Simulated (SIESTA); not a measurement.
## Energy of LaC2 along an even scaling of the cell

System: LaC2 (I4/mmm, 3 atoms in the cell).
Method: Kohn-Sham DFT of a periodic cell, PBE, PseudoDojo 0.4 standard, converted to PSML, no spin polarisation (SIESTA 5.4.2).

The 7 runs differ only in the geometry, by an even scaling of the cell at fixed fractional positions. The structure derives from an entry of the Crystallography Open Database.

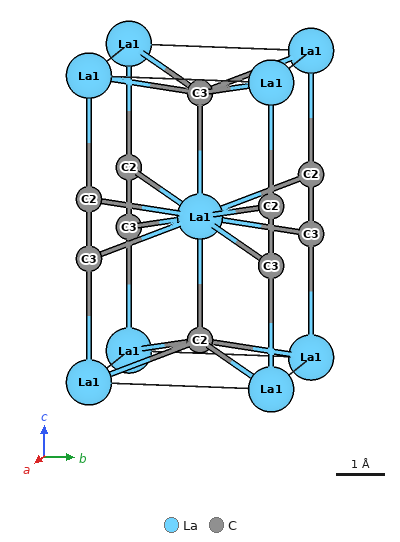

Figure 1. The structure of run 4 (ball-and-stick view of the cell 2 times as large as that of the calculation, set on its symmetry axes, seen slightly off an axis; atoms are numbered from 1 in the order of the input).

## Input of run 4
```
SystemName                      LaC2
SystemLabel                     LaC2
NumberOfSpecies                 2
NumberOfAtoms                   3
%block ChemicalSpeciesLabel
  1  57 La
  2   6 C
%endblock ChemicalSpeciesLabel

LatticeConstant                 1.0 Ang
%block LatticeVectors
    -1.9670000000     1.9670000000     3.2860000000
     1.9670000000    -1.9670000000     3.2860000000
     1.9670000000     1.9670000000    -3.2860000000
%endblock LatticeVectors
AtomicCoordinatesFormat         Fractional
%block AtomicCoordinatesAndAtomicSpecies
     0.0000000000     0.0000000000     0.0000000000  1  La
     0.5970000000     0.5970000000     0.0000000000  2  C
     0.4030000000     0.4030000000     0.0000000000  2  C
%endblock AtomicCoordinatesAndAtomicSpecies

%block kgrid.MonkhorstPack
    7   0   0  0.0
    0   7   0  0.0
    0   0   7  0.0
%endblock kgrid.MonkhorstPack
XC.Functional                   GGA
XC.Authors                      PBE
PAO.BasisSize                   TZDP
PAO.EnergyShift                 0.002 Ry
Mesh.Cutoff                     800 Ry
OccupationFunction              FD
ElectronicTemperature           0.05 eV
MaxSCFIterations                120
SCF.MustConverge                false
SCF.Mixer.Method                Pulay
SCF.Mixer.Weight                0.25
SCF.Mixer.History               8
SCF.DM.Tolerance                5.0e-05
SCF.H.Tolerance                 1.0e-03 eV
WriteForces                     true
Charge.Mulliken                 end
%block PAO.PolarizationScheme
  La non-perturbative
  C non-perturbative
%endblock PAO.PolarizationScheme
%block PAO.Basis
  La 5
  n=5 0 1
    4.308
  n=6 0 3
    9.500 0.000 0.000
  n=5 1 1
    5.098
  n=6 1 2
    9.500 0.000
  n=5 2 3
    8.933 0.000 0.000
%endblock PAO.Basis
```

Command:
```bash
siesta < LaC2.fdf > LaC2.out 2>&1
```

Run 3 differs from it as follows:
```diff
-    -1.9670000000     1.9670000000     3.2860000000
-     1.9670000000    -1.9670000000     3.2860000000
-     1.9670000000     1.9670000000    -3.2860000000
+    -1.9537982599     1.9537982599     3.2639456442
+     1.9537982599    -1.9537982599     3.2639456442
+     1.9537982599     1.9537982599    -3.2639456442
```

## Results, with one run withheld

| run | volume per atom (Å³) | free energy per atom, from the lowest run given (meV) | pressure (GPa) |
| --- | --- | --- | --- |
| 1 | 15.935 | 81.16 | 15.74 |
| 2 | 16.274 | 51.70 | 12.18 |
| 3 | 16.613 | ? | ? |
| 4 | 16.952 | 13.80 | 5.90 |
| 5 | 17.291 | 4.23 | 3.22 |
| 6 | 17.630 | 0.00 | 0.80 |
| 7 | 17.969 | 0.76 | −1.46 |

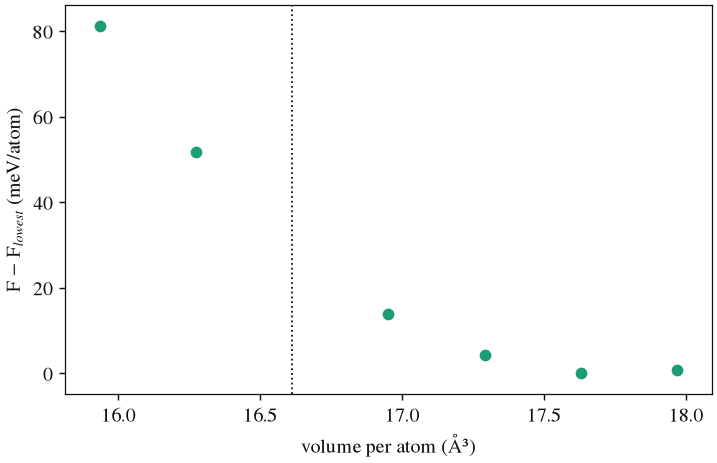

Figure 2. Free energy per atom of the runs given; the dotted line marks run 3.

Fit the runs given and predict run 3.

A cubic polynomial in V^(−2/3) (the Birch–Murnaghan form), fitted to the 6 runs given, misses them by at most 0.03 meV per atom. With x = V^(−2/3) − 0.15135 Å⁻², it reads F = 12.697 + 5949.9 x + 6.8202e+05 x² − 1.1407e+05 x³ (meV per atom). At run 3 it gives 29.46 meV per atom, and the run itself gives 29.44. The slope of the fit gives a pressure −dF/dV of 8.89 GPa there, and the run prints 8.94 GPa. The fit has its minimum at 17.744 Å³ per atom, where V d²F/dV² gives 119 GPa. Cell shape and fractional positions are held, so this is the stiffness under even scaling; the relaxed bulk modulus wasn't computed.

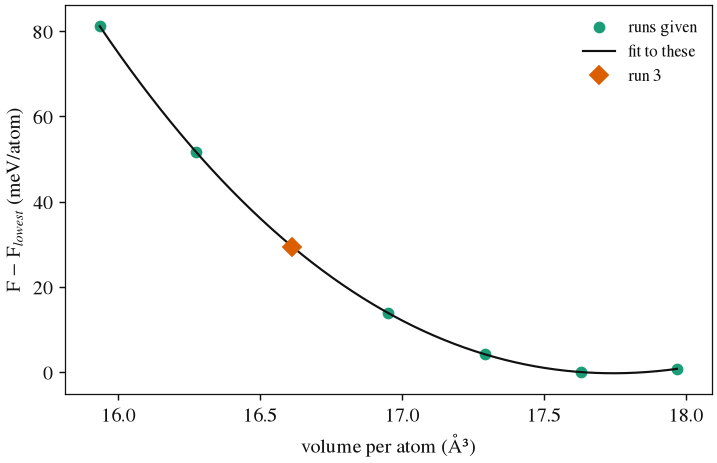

Figure 3. The fit and the withheld run.

## Some lines of the output (run 3)
```
[...]
outcell: Cell volume (Ang**3)        :     49.8382
stepf: Fermi-Dirac step function
siesta: Etot    =     -1278.854310
siesta: FreeEng =     -1278.860654
        iscf     Eharris(eV)        E_KS(eV)     FreeEng(eV)     dDmax    Ef(eV) dHmax(eV)
siesta: E_KS(eV) =            -1282.3811
siesta: E_KS - E_eggbox =     -1282.3811
siesta: Etot    =     -1282.381128
siesta: FreeEng =     -1282.390374
siesta:         Fermi =      -6.205821
siesta: Cell volume =         49.838200 Ang**3
    Orbital volume contribution        =           5.371983 eV
```

Notes: Points of doubt noted for this run: mulliken charges of long orbitals. With a small basis of atomic orbitals these values can differ much from converged plane-wave results.

Cost: 7 timed runs behind this (PBE single point; inputs of 3 atoms) needed 2.7 to 3.4 min of wall time each (median 3 min), on one thread of Intel Xeon 6975P-C (Granite Rapids). Launch command of the longest: `siesta LaC2.fdf > LaC2.out 2>&1`. The hosts were shared with other jobs, which can slow a run.
